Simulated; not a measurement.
# V_Al in Al2O3 (R-3c): charge-transition levels and formation energies

Charge states of V_Al in Al2O3 (R-3c), set against the band edges. Model: a cell of 80 host atoms with 1 Al taken out.

Program: an electronic-structure code. Level of theory: place-levels on PBEsol runs: charge-transition levels and formation energies with image-charge correction and potential alignment at the atomic sites. Results are calculated unless marked as measured.

Experimental background.

For Al2O3, alpha (corundum) (high-purity reference sample), “Multi-petahertz electron interference in Cr:Al2O3 solid-state material” (2018, pmc:5906618) quotes earlier work: band gap (optical band gap of host from absorption) 8.7 eV [literature value quoted for a high-purity sample; optical absorption edge, temperature …].

## Step 1: The starting structure

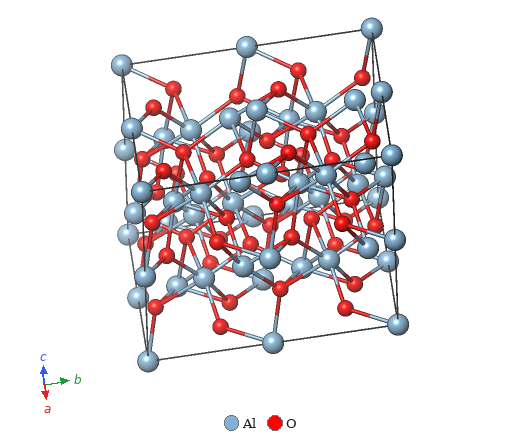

Start, viewed slightly off an axis; aluminium light blue, oxygen red. Bonds to atoms that aren't drawn are left out. Some periodic images of atoms are drawn too.

The cell holds 79 atoms: 31 Al and 48 O. Cell: a = 10.280 Å, b = 10.280 Å, c = 10.280 Å, α = 55.3°, β = 55.3°, γ = 55.3°. It derives from Al2O3 (space group R-3c). Nearest the centre at fractional (0.426, 0.426, 0.426): O25 at 1.86 Å, O19 at 1.86 Å, O48 at 1.86 Å, O17 at 1.97 Å, O24 at 1.97 Å, O46 at 1.97 Å, Al1 at 2.66 Å, Al32 at 2.80 Å.

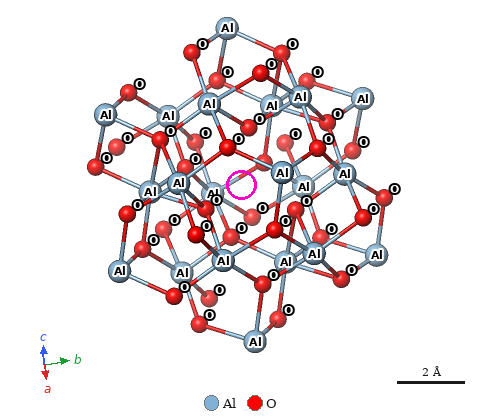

The atoms within 5 Å of the centre. A ring marks the centre wherever it is empty.

Coordinates:

```xyz
79
Lattice="4.7739 2.7562 8.6765 -4.7739 2.7562 8.6765 0.0000 -5.5124 8.6765" Properties=species:S:1:pos:R:3 pbc="T T T"
Al    0.0000    0.0000    8.4326
Al    0.0000    0.0000    1.9252
Al    0.0000    0.0000    4.5822
O     0.9268   -1.3781    5.4228
O     1.6569    0.1136    7.5920
O    -1.6569   -0.1136    5.4228
O     0.7301    1.4917    5.4228
O    -0.7301   -1.4917    7.5920
O    -0.9268    1.3781    7.5920
Al    0.0000   -2.7562   12.7708
Al    0.0000   -2.7562   15.4279
Al    0.0000   -2.7562    6.2634
Al    0.0000   -2.7562    8.9205
O     0.9268   -4.1343    9.7611
O     1.6569   -2.6426   11.9302
O    -1.6569   -2.8698    9.7611
O     0.7301   -1.2645    9.7611
O    -0.7301   -4.2479   11.9302
O    -0.9268   -1.3781   11.9302
Al   -2.3869    1.3781   12.7708
Al   -2.3869    1.3781   15.4279
Al   -2.3869    1.3781    6.2634
Al   -2.3869    1.3781    8.9205
O    -1.4601    0.0000    9.7611
O    -0.7301    1.4917   11.9302
O    -4.0438    1.2645    9.7611
O    -1.6569    2.8698    9.7611
O    -3.1170   -0.1136   11.9302
O    -3.3137    2.7562   11.9302
Al   -2.3869   -1.3781   17.1091
Al   -2.3869   -1.3781   19.7662
Al   -2.3869   -1.3781   10.6017
Al   -2.3869   -1.3781   13.2588
O    -1.4601   -2.7562   14.0994
O    -0.7301   -1.2645   16.2685
O    -4.0438   -1.4917   14.0994
O    -1.6569    0.1136   14.0994
O    -3.1170   -2.8698   16.2685
O    -3.3137    0.0000   16.2685
Al    2.3869    1.3781   12.7708
Al    2.3869    1.3781   15.4279
Al    2.3869    1.3781    6.2634
Al    2.3869    1.3781    8.9205
O     3.3137    0.0000    9.7611
O     4.0438    1.4917   11.9302
O     0.7301    1.2645    9.7611
O     3.1170    2.8698    9.7611
O     1.6569   -0.1136   11.9302
O     1.4601    2.7562   11.9302
Al    2.3869   -1.3781   17.1091
Al    2.3869   -1.3781   19.7662
Al    2.3869   -1.3781   10.6017
Al    2.3869   -1.3781   13.2588
O     3.3137   -2.7562   14.0994
O     4.0438   -1.2645   16.2685
O     0.7301   -1.4917   14.0994
O     3.1170    0.1136   14.0994
O     1.6569   -2.8698   16.2685
O     1.4601    0.0000   16.2685
Al    0.0000    2.7562   17.1091
Al    0.0000    2.7562   19.7662
Al    0.0000    2.7562   10.6017
Al    0.0000    2.7562   13.2588
O     0.9268    1.3781   14.0994
O     1.6569    2.8698   16.2685
O    -1.6569    2.6426   14.0994
O     0.7301    4.2479   14.0994
O    -0.7301    1.2645   16.2685
O    -0.9268    4.1343   16.2685
Al    0.0000    0.0000   21.4474
Al    0.0000    0.0000   24.1045
Al    0.0000    0.0000   14.9400
Al    0.0000    0.0000   17.5970
O     0.9268   -1.3781   18.4376
O     1.6569    0.1136   20.6068
O    -1.6569   -0.1136   18.4376
O     0.7301    1.4917   18.4376
O    -0.7301   -1.4917   20.6068
O    -0.9268    1.3781   20.6068
```

Screening for the image-charge correction: ε∞ = (3.30, 3.30, 3.26), ε0 = (9.72, 9.72, 11.81), from a response run on this crystal (DFPT, PBEsol) at that run's own cell.

The cell's shortest repeat is 9.5 Å.

## Step 2: The runs of each charge state

A transition level is the Fermi level at which two charge states cost the same, so each charge needs its own total energy, at its own relaxed structure.

Random displacements of about 0.05 Å break the site symmetry at the start, so that the relaxation can reach a distorted minimum if there is one. Forces are taken at one point at (¼, ¼, ¼). The cell holds 3 electrons more than the neutral one, with a uniform background that keeps it neutral on the whole.

The sampling was tested on the host first: at the k-points planned (1x1x1 shifted 0.25 0.25 0.25) its energy lies 0.004 eV an atom from the dense-mesh value, under the bound of 0.02 eV set for this test; that bounds the host's error, not the defect's.

One of the inputs; charge, spin and start change from state to state.

File qm3.relax/input.yaml:

```yaml
crystal:
  lattice:
    - [2.38693371, 1.37809682, 4.33826903]
    - [-2.38693371, 1.37809682, 4.33826903]
    - [0.0, -2.75619364, 4.33826903]
  atoms:
    - { symbol: Al, position: [0.64792089, 0.64792089, 0.64792089] }
    - { symbol: Al, position: [0.85207911, 0.85207911, 0.85207911] }
    - { symbol: Al, position: [0.14792089, 0.14792089, 0.14792089] }
    - { symbol: Al, position: [0.35207911, 0.35207911, 0.35207911] }
    - { symbol: O, position: [0.44414023, 0.05585977, 0.75] }
    - { symbol: O, position: [0.94414023, 0.25, 0.55585977] }
    - { symbol: O, position: [0.05585977, 0.75, 0.44414023] }
    - { symbol: O, position: [0.75, 0.44414023, 0.05585977] }
    - { symbol: O, position: [0.25, 0.55585977, 0.94414023] }
    - { symbol: O, position: [0.55585977, 0.94414023, 0.25] }
  supercell: [2, 2, 2]
  defects: [{ vacancy: 1 }]
total_charge: -3
basis:
  ecutwfc: 420
  xc_grid: 2
hamiltonian:
  xc: pbesol
kpoints:
  mp_grid: { grid: [1, 1, 1], shift: [0.25, 0.25, 0.25] }
scf:
  occupations: { method: fixed }
  max_iter: 60
output:
  forces: true
  charged_corrections: { epsilon: [3.3, 3.3, 3.26], static_epsilon: [9.72, 9.72, 11.81] }
relax:
  f_tol: 0.02
  max_steps: 80
  random_displacement: { amplitude: 0.05, seed: 9086 }
checkpoint:
  write: "../qm3.relax.run"
  compress: false
  write_wavefunctions: true
  write_every: 100000
```

On the command line:

```sh
dft run input.yaml --threads 8 --pin off --max-ram 22609MiB --backend cpu --events-out ev --progress --plain --runs-dir out
```

The relaxed structure is kept and the sampling changed to a 2×2×2 shifted mesh.

The run of this state that the levels use, under PBEsol:

File qm3.point/input.yaml:

```yaml
crystal:
  checkpoint: "../qm3.relax.run"
  host: checkpoint
total_charge: -3
basis:
  ecutwfc: 420
  xc_grid: 2
hamiltonian:
  xc: pbesol
kpoints:
  mp_grid: { grid: [2, 2, 2], shift: [0.5, 0.5, 0.5] }
scf:
  occupations: { method: fermi_dirac, width: 0.01 }
  max_iter: 60
output:
  forces: true
  eigenvalues: true
  charged_corrections:
    epsilon: [3.3, 3.3, 3.26]
    static_epsilon: [9.72, 9.72, 11.81]
    defect_position: [0.426048, 0.426048, 0.426048]
  eigenstates: { localisation: true }
  populations: true
  band_densities: [{ bands: [v1, v1] }, { bands: [c1, c1] }]
  write_density: true
  write_potential: true
  volumetric_format: npy
checkpoint:
  read: "../qm3.relax.run"
  write: "../qm3.point.run"
  compress: false
  write_wavefunctions: false
  write_every: 100000
```

Relaxations under PBEsol at one point at (¼, ¼, ¼); times on 8 threads of Arm Neoverse V2, shared host:

| charge | moment (μB) | occupations | outcome | steps | largest displacement against the far atoms (Å) | time |
| --- | --- | --- | --- | --- | --- | --- |
| −3 | 0 | fixed | converged | 5 | 0.22 | 25 s |
| −2 | 1 | fixed | converged | 6 | 0.20 | 99 s |
| −1 | 0 | fixed | converged | 7 | 0.16 | 47 s |
| −1 | 2 | fixed | converged | 8 | 0.18 | 1.8 min |
| 0 | 1 | fixed | converged | 9 | 0.20 | 2.4 min |
| 0 | 3 | fixed | converged | 7 | 0.17 | 95 s |
| +1 | 0 | fixed | not converged | - | - | 15 s |
| +1 | 0 | fermi-dirac | converged | 6 | 0.18 | 39 s |
| +1 | 2 | fixed | converged | 10 | 0.21 | 2.2 min |

Single points under PBEsol at a 2×2×2 shifted mesh; times on 8 threads of Arm Neoverse V2, shared host:

| charge | moment (μB) | occupations | outcome | time |
| --- | --- | --- | --- | --- |
| −3 | 0 | fermi-dirac | converged | 39 s |
| −2 | 1 | fermi-dirac | converged | 2.7 min |
| −1 | 0 | fermi-dirac | converged | 41 s |
| −1 | 2 | fermi-dirac | converged | 2.5 min |
| 0 | 1 | fermi-dirac | converged | 2.3 min |
| 0 | 3 | fermi-dirac | converged | 2.4 min |
| +1 | 0 | fermi-dirac | converged | 49 s |
| +1 | 2 | fermi-dirac | converged | 2 min |

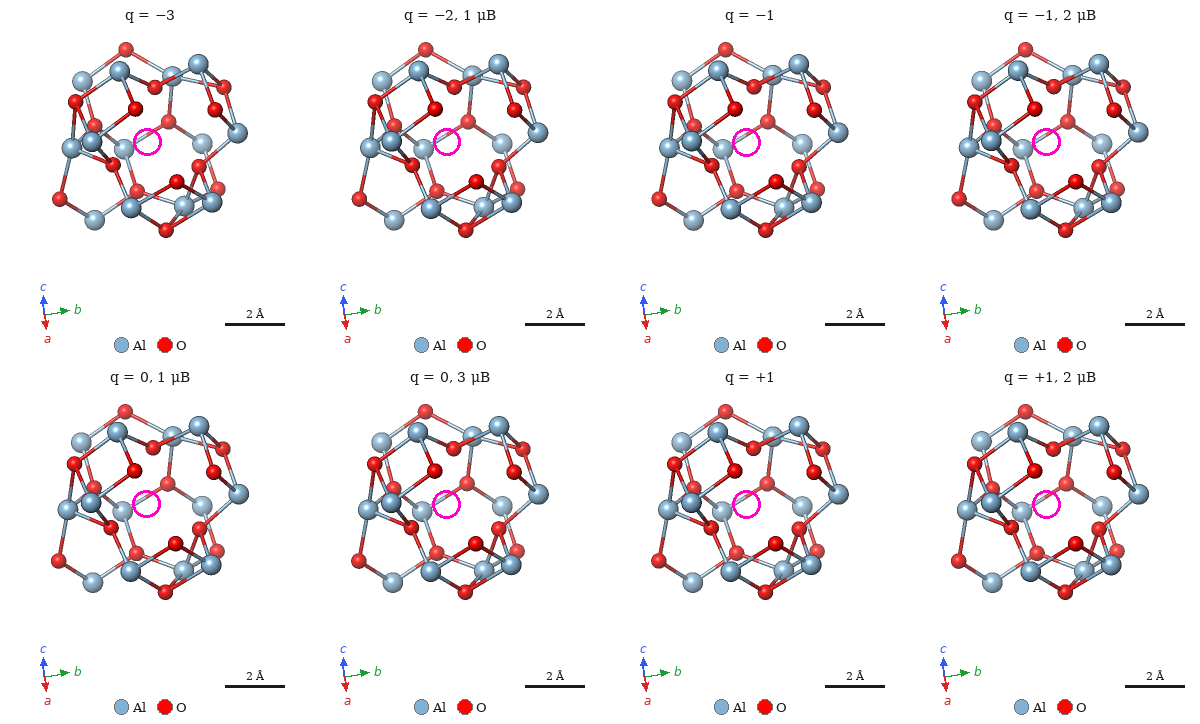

The structures near the centre after relaxation with PBEsol, by charge. A ring marks the centre wherever it is empty.

Distances (Å) from the ideal centre to the nearest atoms after relaxation with PBEsol:

| charge | moment (μB) | 1. | 2. | 3. | 4. | 5. | 6. |
| --- | --- | --- | --- | --- | --- | --- | --- |
| −3 | 0 | O 2.00 | O 2.01 | O 2.01 | O 2.12 | O 2.12 | O 2.12 |
| −2 | 1 | O 2.01 | O 2.01 | O 2.02 | O 2.11 | O 2.12 | O 2.12 |
| −1 | 0 | O 2.02 | O 2.02 | O 2.02 | O 2.12 | O 2.12 | O 2.12 |
| −1 | 2 | O 2.02 | O 2.02 | O 2.03 | O 2.11 | O 2.11 | O 2.12 |
| 0 | 1 | O 2.03 | O 2.03 | O 2.05 | O 2.09 | O 2.10 | O 2.13 |
| 0 | 3 | O 2.02 | O 2.02 | O 2.03 | O 2.12 | O 2.12 | O 2.13 |
| +1 | 0 | O 2.03 | O 2.03 | O 2.04 | O 2.12 | O 2.12 | O 2.12 |
| +1 | 2 | O 2.01 | O 2.01 | O 2.03 | O 2.10 | O 2.14 | O 2.17 |

[end of part 1 of 3]

[Logs are printed without paths, hosts, clocks, repeated set-up lines and the standing remarks that a program may print on its own settings, such as how far it seeks lower states.]

[Hosts, paths, dates, database ids (printed as entryN), source tags and the programs' standing remarks are cut or masked in the printed files.]

[Where a table of states has a column of steps, it counts the stored structures, which are thinned; the runs took as many ionic steps or more.]

[A defect's name tells the site on which it was built; relaxed atoms can leave that site.]

[For some hosts the program warned that the k-mesh of the response run may be too coarse for force constants and the static dielectric constant; such warnings are not shown here.]
